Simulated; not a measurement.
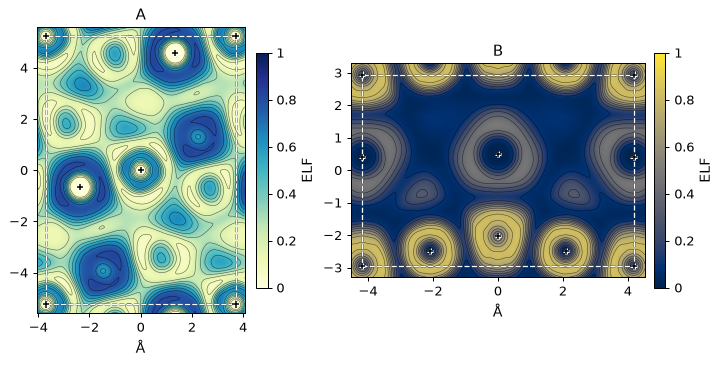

The electron localisation function of 2 systems, each on a plane through atoms (crosses mark nuclei in the plane).

All numbers below come from DFT, r2SCAN, plane-wave PAW, default files, scalar-relativistic, frozen cores.

System 1: ZrPbO$_{3}$, the (100) plane of the conventional cell. Space group Pnma; a cell that goes back to a database of computed crystals (as listed there, or changed since), not necessarily the ambient phase; computed pressure about −6 GPa in this cell.

```
CELL_PARAMETERS angstrom
5.92742 0.00000 0.00000
0.00000 8.35431 0.00000
0.00000 0.00000 5.88933
ATOMIC_POSITIONS crystal
Zr 0.00000 0.00000 0.00000
Zr 0.00000 0.50000 0.00000
Zr 0.50000 0.00000 0.50000
Zr 0.50000 0.50000 0.50000
Pb 0.52386 0.25000 0.00693
Pb 0.02386 0.25000 0.49307
Pb 0.97614 0.75000 0.50693
Pb 0.47614 0.75000 0.99307
O 0.01578 0.75000 0.07723
O 0.28751 0.04019 0.21151
O 0.28751 0.45981 0.21151
O 0.78751 0.04019 0.28849
O 0.78751 0.45981 0.28849
O 0.51578 0.75000 0.42277
O 0.48422 0.25000 0.57723
O 0.21249 0.54019 0.71151
O 0.21249 0.95981 0.71151
O 0.71249 0.54019 0.78849
O 0.71249 0.95981 0.78849
O 0.98422 0.25000 0.92277
```

System 2: Ti$_{4}$P$_{3}$, the (110) plane of the conventional cell. Space group I-43d; a cell that goes back to a database of computed crystals (as listed there, or changed since), not necessarily the ambient phase; computed without spin polarisation.

```
CELL_PARAMETERS angstrom
7.41547 0.00000 0.00000
0.00000 7.41547 0.00000
0.00000 0.00000 7.41547
ATOMIC_POSITIONS crystal
Ti 0.93119 0.43119 0.06881
Ti 0.43119 0.93119 0.56881
Ti 0.68119 0.18119 0.31881
Ti 0.18119 0.68119 0.81881
Ti 0.31881 0.31881 0.31881
Ti 0.81881 0.81881 0.81881
Ti 0.43119 0.06881 0.93119
Ti 0.93119 0.56881 0.43119
Ti 0.06881 0.06881 0.06881
Ti 0.56881 0.56881 0.56881
Ti 0.31881 0.68119 0.18119
Ti 0.81881 0.18119 0.68119
Ti 0.18119 0.31881 0.68119
Ti 0.68119 0.81881 0.18119
Ti 0.06881 0.93119 0.43119
Ti 0.56881 0.43119 0.93119
P 0.75000 0.12500 0.00000
P 0.25000 0.62500 0.50000
P 0.00000 0.75000 0.12500
P 0.50000 0.25000 0.62500
P 0.00000 0.25000 0.37500
P 0.50000 0.75000 0.87500
P 0.25000 0.37500 0.00000
P 0.75000 0.87500 0.50000
P 0.12500 0.00000 0.75000
P 0.62500 0.50000 0.25000
P 0.37500 0.00000 0.25000
P 0.87500 0.50000 0.75000
```

> Match each panel to its system.

Panel A is system 2, Ti$_{4}$P$_{3}$: the plane holds Ti and P. Ti–P (2.45 Å): the ELF peaks at about 0.80 in the valence shell of P, 0.9 Å from its nucleus, and is about 0.40 at the midpoint. Panel B is system 1, ZrPbO$_{3}$: the plane holds Zr, Pb and O. Zr–O (2.14 Å): the ELF peaks at about 0.85 in the valence shell of O, 0.6 Å from its nucleus, and drops to about 0.20 between the two atoms; no shared electron pair shows on this line.

Time and hardware: of two timed runs behind this (inputs of 14 to 20 atoms), the shorter took 45 s of wall time and the longer 85 s, on one thread of Intel Xeon Platinum 8488C (Sapphire Rapids). Launch command: `dft run input.yaml --threads 1 --pin off --max-ram 3072MiB --backend cpu --events-out ev --progress --plain --runs-dir out`. The hosts were shared, and the program was a development build.
